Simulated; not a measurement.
Run report: InRh, geometry relaxation

The run: geometry relaxation of InRh (Pm-3m, 2 atoms in the cell). Method and program: DFT, PBE, all-electron LAPW, scalar-relativistic, no spin polarisation.

The structure derives from an entry of the Crystallography Open Database. It belongs to a series of runs on one base structure; here: cell and atoms relaxed from 1.0 times the given volume, LAPW in place of PAW files.

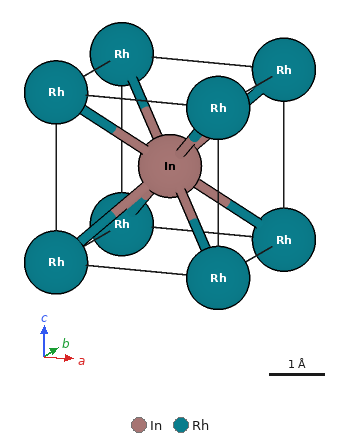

*The starting structure (ball-and-stick view of the cell of the calculation, seen slightly off an axis).*

Near neighbours in the crystal (not all of them lie inside the picture): In has 8 Rh at 2.77 Å; Rh has 8 In at 2.77 Å.

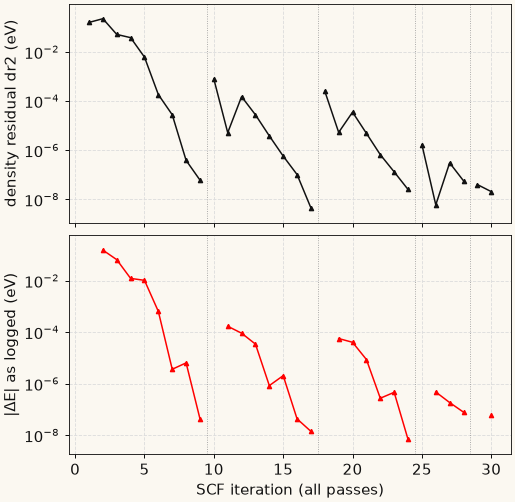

*Convergence of the self-consistent field: density residual dr2 and size of the energy change against the SCF iteration. The dotted lines part the SCF passes of the relaxation: geometry steps, rejected trials and re-solves on a re-selected basis.*

The 5 passes take 2 to 9 iterations each, 30 in all.

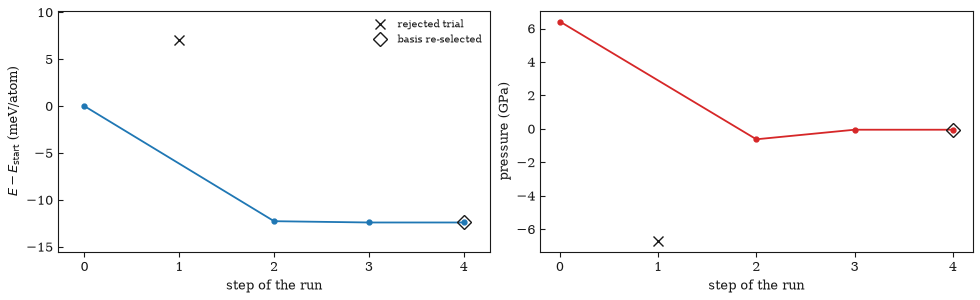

*Progress of the relaxation, step by step (the first geometry is step 0 here and step 1 in the log).*

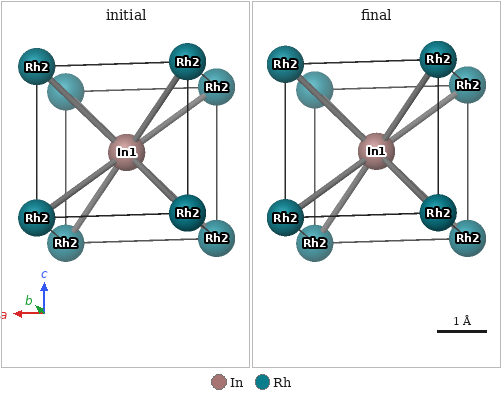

*Before (left) and after (right) the relaxation, at one scale (ball-and-stick view of the cell of the calculation, seen at an oblique angle).*

No atom moves by more than 0.005 Å relative to the cell. The volume changes by +4.0 %, with a = b = c 3.196 → 3.238 Å (+1.3 %). Among the contacts that change: In1–Rh2 2.768 → 2.804 Å. The space group stays Pm-3m (No. 221). After 3 geometry steps the energy has fallen by 12.4 meV per atom. All forces vanish by symmetry, so only the cell relaxes. The pressure goes from 6.42 to −0.05 GPa. The line search rejected the trial step at point 1 (counted from 0) and went back. A last SCF at the same geometry on a re-selected plane-wave basis shifts the energy by next to nothing (0.0 meV per atom). (Atoms are counted from 1 in the order of the input.)

These pictures come from the run below.

Input:
```yaml
crystal:
  lattice:
    - [3.196, 0.0, 0.0]
    - [0.0, 3.196, 0.0]
    - [0.0, 0.0, 3.196]
  atoms:
    - { symbol: In, position: [0.5, 0.5, 0.5] }
    - { symbol: Rh, position: [0.0, 0.0, 0.0] }
kpoints:
  mp_grid: { grid: [10, 10, 10] }
scf:
  occupations: { method: fermi_dirac, width: 0.05 }
hamiltonian:
  xc: pbe
  pseudopotentials: { kind: all_electron, lapw: { basis_error: 0.001 } }
output:
  forces: true
  stress: true
relax:
  f_tol: 0.005
  max_steps: 80
  cell: {}
```

Launch command:
```bash
dft run input.yaml --threads 1 --pin off --max-ram 2048MiB --backend cpu --events-out ev --progress --plain --runs-dir out
```

Output:
```
The last accepted step is kept in [file] (removed where the run ends without a failure and the disk answers)
LAPW: plane waves up to 8.598 Å⁻¹, error target 1.0e-3 eV per atom; small_component_spin mean_spin; Rh in spheres of 1.334 Å, 27 of its electrons in bands, Dirac shells []; In in spheres of 1.351 Å, 21 of its electrons in bands, Dirac shells [] (how accurate: hamiltonian.pseudopotentials.lapw.basis_error, Limitations)
Engine: dft, aarch64-unknown-linux-gnu
Pseudopotentials: kind: all_electron
Pseudopotential: In, LAPW, valence charge 21, lapw/all_electron/scalar/gaussian/In, Koelling and Harmon's equation, gaussian nucleus
Pseudopotential: Rh, LAPW, valence charge 27, lapw/all_electron/scalar/gaussian/Rh, Koelling and Harmon's equation, gaussian nucleus
Functional definition: PBE
  parameter kappa = 0.804
  parameter beta = 0.06672455060314922
  exchange = pbe_x(kappa = kappa, mu = beta*pi^2/3)
  correlation = pbe_c(beta = beta)
Crystal: 2 atoms, lattice volume = 32.645 Å³
Basis set: ecut = 281.6540619361854 eV, 365 PW (Γ), exchange–correlation at level 2
Bands: 29, of which v1, the nominal top of the filled ones, is band 24 counted from 1 (23 counted from 0)
Symmetry: 48 space group operations
Space group: Pm-3m (ITA 221), of the structure as read, at distance tolerance 3.2e-5 Å
k-points: 56 of 1000
Non-local potential: In, projectors of the file, none
Non-local potential: Rh, projectors of the file, none
Initial density: superposition of atomic densities (chi_scale 0.1, normalization cell, long waves kept (reshape's long-wave potential 0.00 eV rms))
Initial wavefunctions: plane waves of lowest kinetic energy (no species holds an atomic orbital)
Functional: x = pbe(κ = 0.804, μ = 0.2195149727645171), c = pbe(β = 0.06672455060314922)
iter 1 solved again at ethr=3.25e-4 eV; its pass at ethr=1.00e-1 eV (dr2=1.56e-1 eV) is discarded
SCF iter   1: F=—  HF=-290234.275856 eV  |F-HF|=—  |Δ(HF+E_count)|=         —  Δρ=2.36e-2  dr2=1.56e-1  ethr=3.25e-4  ⟨swp⟩=2.9  Hψ=10898  notcnv=0
preconditioner: auto → Kerker (q_TF=auto, 2.909 Å⁻¹)  [metal: Δε(μ)=0.014 eV  Ē_g=14.437 eV  σ=0.050 eV  W_gap=0.07  n_scr=18 (ndim 8)  ℏωp=30.5 eV  f_vac=0.000  D(μ)=1.55/eV (n_scr^D=18)]
SCF iter   2: F=—  HF=-290234.123555 eV  |F-HF|=—  |Δ(HF+E_count)|=   1.52e-1  Δρ=1.84e-2  dr2=2.21e-1  ethr=3.25e-4  ⟨swp⟩=2.0  Hψ=4927  notcnv=0
SCF iter   3: F=—  HF=-290234.058896 eV  |F-HF|=—  |Δ(HF+E_count)|=   6.47e-2  Δρ=1.13e-2  dr2=5.07e-2  ethr=3.25e-4  ⟨swp⟩=2.0  Hψ=4862  notcnv=0
SCF iter   4: F=—  HF=-290234.046765 eV  |F-HF|=—  |Δ(HF+E_count)|=   1.21e-2  Δρ=8.11e-3  dr2=3.74e-2  ethr=1.06e-4  ⟨swp⟩=2.0  Hψ=4547  notcnv=0
SCF iter   5: F=—  HF=-290234.036536 eV  |F-HF|=—  |Δ(HF+E_count)|=   1.02e-2  Δρ=3.35e-3  dr2=6.03e-3  ethr=7.79e-5  ⟨swp⟩=2.0  Hψ=4498  notcnv=0
iter 6 solved again at ethr=3.76e-7 eV; its pass at ethr=1.26e-5 eV (dr2=1.80e-4 eV) is discarded
SCF iter   6: F=—  HF=-290234.035906 eV  |F-HF|=—  |Δ(HF+E_count)|=   6.30e-4  Δρ=6.28e-4  dr2=1.80e-4  ethr=3.76e-7  ⟨swp⟩=2.0  Hψ=7988  notcnv=0
SCF iter   7: F=—  HF=-290234.035910 eV  |F-HF|=—  |Δ(HF+E_count)|=   3.59e-6  Δρ=2.60e-4  dr2=2.74e-5  ethr=3.75e-7  ⟨swp⟩=2.0  Hψ=4665  notcnv=0
SCF iter   8: F=—  HF=-290234.035903 eV  |F-HF|=—  |Δ(HF+E_count)|=   6.35e-6  Δρ=3.67e-5  dr2=3.81e-7  ethr=5.70e-8  ⟨swp⟩=2.0  Hψ=4665  notcnv=0
SCF iter   9: F=-290234.035903 eV  HF=-290234.035903 eV  |F-HF|=1.32e-8  |Δ(HF+E_count)|=   4.28e-8  Δρ=1.31e-5  dr2=6.01e-8  ethr=7.93e-10  ⟨swp⟩=2.0  Hψ=4666  notcnv=0
SCF 1 converged in 9 iterations: F = -290234.035903 eV  dr2 = 6.01e-8
relax step   1: F+E_penalty+E_count = -290234.03590341 eV  Δ(F+E_penalty+E_count) = +0.000e0 eV  max|allowed force component| = 2.728e-30 eV/Å  Δτ_max = 0.0000 Å  P = +6.420 GPa  Ω = 32.645 Å³  (9 SCF iters, accepted)
Crystal: 2 atoms, lattice volume = 35.704 Å³
Basis set: ecut = 265.32867862231535 eV, 365 PW (Γ), exchange–correlation at level 2
Initial density: handed on by an earlier stage of this run
Initial wavefunctions: those handed on with the density
iter 1 solved again at ethr=1.58e-6 eV; its pass at ethr=1.00e-1 eV (dr2=7.58e-4 eV) is discarded
SCF iter   1: F=—  HF=-290234.022050 eV  |F-HF|=—  |Δ(HF+E_count)|=         —  Δρ=1.17e-3  dr2=7.75e-4  ethr=1.58e-6  ⟨swp⟩=4.8  Hψ=9230  notcnv=0
preconditioner: auto → Kerker (q_TF=auto, 2.866 Å⁻¹)  [metal: Δε(μ)=0.013 eV  Ē_g=14.156 eV  σ=0.050 eV  W_gap=0.06  n_scr=18 (ndim 8)  ℏωp=29.1 eV  f_vac=0.000  D(μ)=1.69/eV (n_scr^D=18)]
iter 2 solved again at ethr=1.06e-8 eV; its pass at ethr=1.58e-6 eV (dr2=5.07e-6 eV) is discarded
SCF iter   2: F=—  HF=-290234.021882 eV  |F-HF|=—  |Δ(HF+E_count)|=   1.68e-4  Δρ=1.53e-4  dr2=5.09e-6  ethr=1.06e-8  ⟨swp⟩=2.0  Hψ=7994  notcnv=0
SCF iter   3: F=—  HF=-290234.021792 eV  |F-HF|=—  |Δ(HF+E_count)|=   9.03e-5  Δρ=4.89e-4  dr2=1.49e-4  ethr=1.06e-8  ⟨swp⟩=3.0  Hψ=5026  notcnv=0
SCF iter   4: F=—  HF=-290234.021758 eV  |F-HF|=—  |Δ(HF+E_count)|=   3.40e-5  Δρ=2.00e-4  dr2=2.72e-5  ethr=1.06e-8  ⟨swp⟩=3.0  Hψ=4964  notcnv=0
SCF iter   5: F=—  HF=-290234.021757 eV  |F-HF|=—  |Δ(HF+E_count)|=   8.33e-7  Δρ=6.79e-5  dr2=3.77e-6  ethr=1.06e-8  ⟨swp⟩=2.5  Hψ=4701  notcnv=0
SCF iter   6: F=—  HF=-290234.021755 eV  |F-HF|=—  |Δ(HF+E_count)|=   2.03e-6  Δρ=2.76e-5  dr2=5.69e-7  ethr=7.85e-9  ⟨swp⟩=2.0  Hψ=4668  notcnv=0
SCF iter   7: F=—  HF=-290234.021755 eV  |F-HF|=—  |Δ(HF+E_count)|=   4.25e-8  Δρ=1.23e-5  dr2=1.01e-7  ethr=1.19e-9  ⟨swp⟩=2.0  Hψ=4668  notcnv=0
SCF iter   8: F=-290234.021755 eV  HF=-290234.021755 eV  |F-HF|=5.36e-9  |Δ(HF+E_count)|=   1.39e-8  Δρ=3.32e-6  dr2=4.42e-9  ethr=2.11e-10  ⟨swp⟩=2.0  Hψ=4668  notcnv=0
SCF 2 converged in 8 iterations: F = -290234.021755 eV  dr2 = 4.42e-9
relax step   2: F+E_penalty+E_count = -290234.02175470 eV  Δ(F+E_penalty+E_count) = +1.415e-2 eV  max|allowed force component| = 2.630e-31 eV/Å  Δτ_max = 0.0000 Å  P = -6.687 GPa  Ω = 35.704 Å³  (8 SCF iters, rejected (line search))
Crystal: 2 atoms, lattice volume = 34.075 Å³
Basis set: ecut = 273.718252697179 eV, 365 PW (Γ), exchange–correlation at level 2
iter 1 solved again at ethr=4.89e-7 eV; its pass at ethr=1.00e-1 eV (dr2=2.35e-4 eV) is discarded
SCF iter   1: F=—  HF=-290234.060534 eV  |F-HF|=—  |Δ(HF+E_count)|=         —  Δρ=6.93e-4  dr2=2.48e-4  ethr=4.89e-7  ⟨swp⟩=4.5  Hψ=9178  notcnv=0
preconditioner: auto → Kerker (q_TF=auto, 2.889 Å⁻¹)  [metal: Δε(μ)=0.017 eV  Ē_g=14.507 eV  σ=0.050 eV  W_gap=0.08  n_scr=18 (ndim 8)  ℏωp=29.8 eV  f_vac=0.000  D(μ)=1.65/eV (n_scr^D=18)]
iter 2 solved again at ethr=1.09e-8 eV; its pass at ethr=4.89e-7 eV (dr2=5.22e-6 eV) is discarded
SCF iter   2: F=—  HF=-290234.060478 eV  |F-HF|=—  |Δ(HF+E_count)|=   5.60e-5  Δρ=1.22e-4  dr2=5.24e-6  ethr=1.09e-8  ⟨swp⟩=2.0  Hψ=7990  notcnv=0
SCF iter   3: F=—  HF=-290234.060438 eV  |F-HF|=—  |Δ(HF+E_count)|=   4.00e-5  Δρ=2.52e-4  dr2=3.49e-5  ethr=1.09e-8  ⟨swp⟩=3.0  Hψ=4937  notcnv=0
SCF iter   4: F=—  HF=-290234.060429 eV  |F-HF|=—  |Δ(HF+E_count)|=   8.58e-6  Δρ=8.97e-5  dr2=4.79e-6  ethr=1.09e-8  ⟨swp⟩=2.2  Hψ=4686  notcnv=0
SCF iter   5: F=—  HF=-290234.060429 eV  |F-HF|=—  |Δ(HF+E_count)|=   2.69e-7  Δρ=2.98e-5  dr2=6.50e-7  ethr=9.98e-9  ⟨swp⟩=2.0  Hψ=4667  notcnv=0
SCF iter   6: F=—  HF=-290234.060429 eV  |F-HF|=—  |Δ(HF+E_count)|=   4.57e-7  Δρ=1.39e-5  dr2=1.30e-7  ethr=1.35e-9  ⟨swp⟩=2.0  Hψ=4667  notcnv=0
SCF iter   7: F=-290234.060429 eV  HF=-290234.060429 eV  |F-HF|=2.98e-8  |Δ(HF+E_count)|=   6.81e-9  Δρ=6.28e-6  dr2=2.50e-8  ethr=2.72e-10  ⟨swp⟩=2.0  Hψ=4667  notcnv=0
SCF 3 converged in 7 iterations: F = -290234.060429 eV  dr2 = 2.50e-8
relax step   3: F+E_penalty+E_count = -290234.06042872 eV  Δ(F+E_penalty+E_count) = -2.453e-2 eV  max|allowed force component| = 4.930e-31 eV/Å  Δτ_max = 0.0000 Å  P = -0.621 GPa  Ω = 34.075 Å³  (7 SCF iters, accepted)
Crystal: 2 atoms, lattice volume = 33.944 Å³
Basis set: ecut = 274.4225561325217 eV, 365 PW (Γ), exchange–correlation at level 2
iter 1 solved again at ethr=7.85e-9 eV; its pass at ethr=1.00e-1 eV (dr2=3.77e-6 eV) is discarded
SCF iter   1: F=—  HF=-290234.060705 eV  |F-HF|=—  |Δ(HF+E_count)|=         —  Δρ=5.41e-5  dr2=1.67e-6  ethr=7.85e-9  ⟨swp⟩=5.0  Hψ=8969  notcnv=0
preconditioner: auto → Kerker (q_TF=auto, 2.890 Å⁻¹)  [metal: Δε(μ)=0.017 eV  Ē_g=14.536 eV  σ=0.050 eV  W_gap=0.09  n_scr=18 (ndim 8)  ℏωp=29.9 eV  f_vac=0.000  D(μ)=1.63/eV (n_scr^D=18)]
iter 2 solved again at ethr=1.23e-11 eV; its pass at ethr=3.48e-9 eV (dr2=5.92e-9 eV) is discarded
SCF iter   2: F=—  HF=-290234.060704 eV  |F-HF|=—  |Δ(HF+E_count)|=   4.71e-7  Δρ=6.54e-6  dr2=5.91e-9  ethr=1.23e-11  ⟨swp⟩=2.3  Hψ=8011  notcnv=0
SCF iter   3: F=—  HF=-290234.060704 eV  |F-HF|=—  |Δ(HF+E_count)|=   1.83e-7  Δρ=2.17e-5  dr2=3.02e-7  ethr=1.23e-11  ⟨swp⟩=3.0  Hψ=5059  notcnv=0
SCF iter   4: F=-290234.060704 eV  HF=-290234.060704 eV  |F-HF|=2.22e-8  |Δ(HF+E_count)|=   7.75e-8  Δρ=8.79e-6  dr2=5.61e-8  ethr=1.23e-11  ⟨swp⟩=3.0  Hψ=5004  notcnv=0
SCF 4 converged in 4 iterations: F = -290234.060704 eV  dr2 = 5.61e-8
relax step   4: F+E_penalty+E_count = -290234.06070379 eV  Δ(F+E_penalty+E_count) = -2.751e-4 eV  max|allowed force component| = 1.446e-30 eV/Å  Δτ_max = 0.0000 Å  P = -0.049 GPa  Ω = 33.944 Å³  (4 SCF iters, accepted)
iter 1 solved again at ethr=8.58e-11 eV; its pass at ethr=1.00e-1 eV (dr2=4.12e-8 eV) is discarded
SCF iter   1: F=—  HF=-290234.060704 eV  |F-HF|=—  |Δ(HF+E_count)|=         —  Δρ=7.92e-6  dr2=3.95e-8  ethr=8.58e-11  ⟨swp⟩=3.9  Hψ=8327  notcnv=0
SCF iter   2: F=-290234.060704 eV  HF=-290234.060704 eV  |F-HF|=8.44e-9  |Δ(HF+E_count)|=   5.90e-8  Δρ=5.42e-6  dr2=2.04e-8  ethr=8.23e-11  ⟨swp⟩=2.0  Hψ=4667  notcnv=0
SCF 5 converged in 2 iterations: F = -290234.060704 eV  dr2 = 2.04e-8
relax step   5: F+E_penalty+E_count = -290234.06070359 eV  Δ(F+E_penalty+E_count) = +2.007e-7 eV  max|allowed force component| = 8.710e-31 eV/Å  Δτ_max = 0.0000 Å  P = -0.049 GPa  Ω = 33.944 Å³  stress off target by 4.89e-2 GPa  SCF on the basis re-selected at this cell (its energy is not comparable with the rows above)  (2 SCF iters)
basis re-selected at this cell: Δ(F+E_penalty+E_count) = +2.007e-7 eV, ΔP = -0.000 GPa vs the last step (what re-selecting the basis moved, after the strain that the cell walked since its last selection, with what the two solves' SCF thresholds leave and, on support functions, any second-order correction that the steps lacked; it is no measure of the basis error at this ecutwfc). This SCF's stress stands 4.89e-2 GPa from its target on what of the cell is left free (relax.cell.stress_tol is 5.00e-2 GPa) and its largest allowed force component is 8.71e-31 eV/Å (relax.f_tol is 5.00e-3 eV/Å): within both
SCF converged after 2 iterations
Free energy (F): -290234.060704 eV
Harris-Foulkes:  -290234.060704 eV  (|F-HF|=8.44e-9)
Internal energy: -290234.048355 eV  (E = F + TS)
E sigma→0 (E₀):  -290234.054529 eV
Entropy (-TS):   -0.012348 eV (-6.174 meV/atom)
Fermi energy:    20.798209 eV
--- Per-component energies (eV) ---
  E_band       = -3255.356297
  E_kinetic    = 303605.787168
  E_xc         = -8136.451219
  E_electrostatic = -585703.384304  (all electrons and nuclei)
  E_smearing   = -0.012348  (= −TS)
  E_closure    = 0.000000  (closes the sum)
  E_atoms      = -290223.452747  (free atoms, spherical and without spin; not in F)
  Σ components = -290234.060704   (vs F -290234.060704, Δ=0.00e0)
  Basis errors (estimates in eV, not in F): energy 3.0e-4 per atom: plane waves 2.5e-4 (1.3e-4 summed), levels above the bands 2.5e-50, relativity 5.4e-8, radial functions 4.9e-5, core shells 2.7e-7; eigenvalues (radial functions only) 1.1e-6; not estimated: angular momenta, meshes, grids; target (lapw.basis_error) 1.0e-3; muffin-tin radii Rh 1.351 Å, In 1.368 Å
--- Forces (eV/Å), atoms counted from 1 ---
  atom   1  In    -0.00000000     0.00000000    -0.00000000
  atom   2  Rh     0.00000000    -0.00000000    -0.00000000
  max |Σ_I F_I| component: 1.94e-30 eV/Å
--- Stress (GPa, compression-positive) ---
       -0.048911       0.000000      -0.000000
        0.000000      -0.048911       0.000000
       -0.000000       0.000000      -0.048911
  P = ⅓ Tr σ = -0.0489 GPa (-0.489 kbar)
--- Relaxed structure (4 steps of the walk, 3 accepted, 1 SCFs on fresh bases) ---
  F+E_penalty+E_count = -290234.06070359 eV   max|allowed force component| = 8.710e-31 eV/Å   (the final SCF, on the basis selected at the relaxed cell)
  cell:  # Å, volume = 33.9441 Å³
    - [3.2378362234144555, -1.845682863371101e-34, -1.925929944387236e-34]
    - [-1.845682863371101e-34, 3.2378362234144555, 0.0]
    - [-1.925929944387236e-34, 0.0, 3.2378362234144555]
  atoms:
    - { symbol: In, position: [0.49999999999999994, 0.49999999999999994, 0.49999999999999994] }
    - { symbol: Rh, position: [-4.567227472898469e-48, 2.230091539501205e-49, 3.568146463201929e-49] }
```

Trajectory as extended XYZ (Å, eV, eV/Å), 5 frames, from step=1 to step=5:
```
2
Lattice="3.1960 0.0000 0.0000 0.0000 3.1960 0.0000 0.0000 0.0000 3.1960" Properties=species:S:1:pos:R:3:forces:R:3 step=1 energy=-290234.03590 pressure_GPa=6.42
In    1.5980    1.5980    1.5980    0.0000   0.0000   0.0000
Rh    0.0000    0.0000    0.0000    0.0000   0.0000   0.0000
2
Lattice="3.2929 0.0000 0.0000 0.0000 3.2929 0.0000 0.0000 0.0000 3.2929" Properties=species:S:1:pos:R:3:forces:R:3 step=2 energy=-290234.02175 pressure_GPa=-6.69 accepted=F
In    1.6464    1.6464    1.6464    0.0000   0.0000   0.0000
Rh    0.0000    0.0000    0.0000    0.0000   0.0000   0.0000
2
Lattice="3.2420 0.0000 0.0000 0.0000 3.2420 0.0000 0.0000 0.0000 3.2420" Properties=species:S:1:pos:R:3:forces:R:3 step=3 energy=-290234.06043 pressure_GPa=-0.62
In    1.6210    1.6210    1.6210    0.0000   0.0000   0.0000
Rh    0.0000    0.0000    0.0000    0.0000   0.0000   0.0000
2
Lattice="3.2378 0.0000 0.0000 0.0000 3.2378 0.0000 0.0000 0.0000 3.2378" Properties=species:S:1:pos:R:3:forces:R:3 step=4 energy=-290234.06070 pressure_GPa=-0.05
In    1.6189    1.6189    1.6189    0.0000   0.0000   0.0000
Rh    0.0000    0.0000    0.0000    0.0000   0.0000   0.0000
2
Lattice="3.2378 0.0000 0.0000 0.0000 3.2378 0.0000 0.0000 0.0000 3.2378" Properties=species:S:1:pos:R:3:forces:R:3 step=5 energy=-290234.06070 pressure_GPa=-0.05
In    1.6189    1.6189    1.6189    0.0000   0.0000   0.0000
Rh    0.0000    0.0000    0.0000    0.0000   0.0000   0.0000
```

Summary:

```csv
quantity,value
outcome,converged
space group (tolerance 0.01 Å),Pm-3m (221)
electrons in bands (core shells apart),48
free energy,−290234.0607 eV
Fermi energy,20.798 eV
pressure,−0.05 GPa
final volume,33.94 Å³
largest force (length of the vector) at the end,under 0.001 eV/Å
final cell,"a = 3.238 Å, b = 3.238 Å, c = 3.238 Å, α = 90.00°, β = 90.00°, γ = 90.00°"
hardware,"1 thread of Arm Neoverse V2, 128 GiB of memory available, shared host"
wall time,58 s
peak memory,0.41 GiB
```
